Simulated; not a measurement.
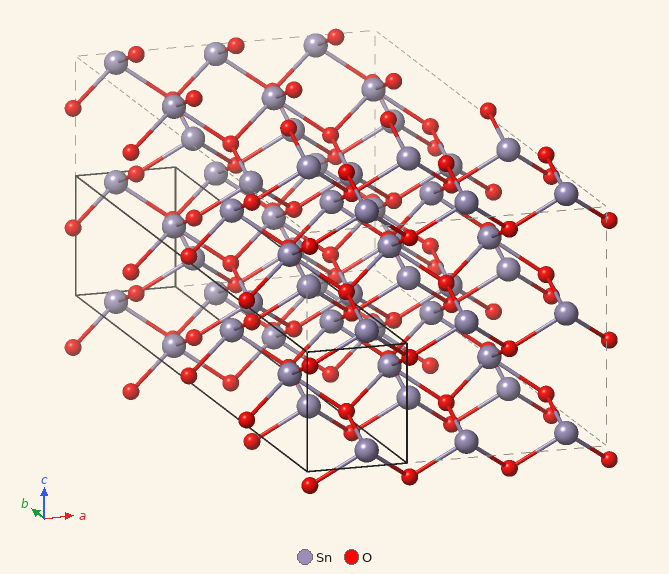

This ball-and-stick model is shown slightly off an axis. The picture spans 3×1×2 cells, one conventional unit cell being drawn with solid lines. A few atoms beyond the faces are included.

In words:

- Chemical formula SnO.
- Its lattice is base-centred orthorhombic, its space group Ama2 (No. 40).
- Atoms per cell: 16 (8 Sn, 8 O).
- Sn is coordinated by three O in a trigonal pyramidal arrangement. Each O atom is coordinated by three Sn.
- The contacts within bonding distance build SnO layers parallel to (010).

It derives from a structure listed in the Materials Project. The cell was then strained or its atoms displaced on purpose. It was run through an electronic-structure code as a DFT input.

Cost: the PBEsol single point behind this took 34 s of wall time on 2 threads of Intel Xeon at 2.5 GHz (Skylake/Cascade Lake). Shared host; development build.
